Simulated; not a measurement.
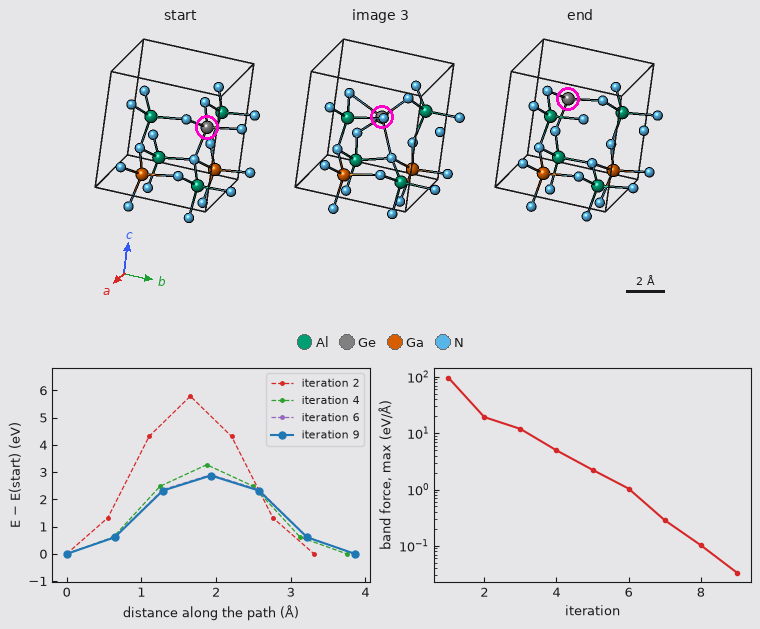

NEB run on a defect cell of composition Al4Ga2GeN8 (15 atoms in the cell). Images are numbered from 0 (start) to 6 (end). The plot follows the band through its iterations. The picture is a ball-and-stick view of the simulation cell (origin moved), seen slightly off an axis. The moving atom is ringed, with any periodic copies. Bonds to atoms that aren't drawn are left out.

The calculation used an electronic-structure code, DFT PBE, scalar-relativistic, plane waves, PAW. Settings: plane-wave cutoff 420 eV; k-point mesh 3 × 3 × 3; Gaussian smearing 0.02 eV; 5 movable images; climbing image.

Did the band converge, and can the barrier be trusted?

The result isn't final. The band hadn't converged when the run stopped after 9 iterations. The largest component of the band force went from 98 to 0.034 eV/Å. The barrier read from it is provisional, though the highest image hardly moved in the last two iterations. The first iteration put the highest image at 22.26 eV. The barrier is about 2.88 eV in both directions, with image 3 at the top; the ends have the same energy.

Limits of the set-up: the periodic images lie only 6.3 Å apart, so the values are limited by the cell's size.

The run took 80 s on 4 threads of AMD EPYC 9R45 96-Core Processor (Zen 5) (shared host), peak memory 1.4 GiB.
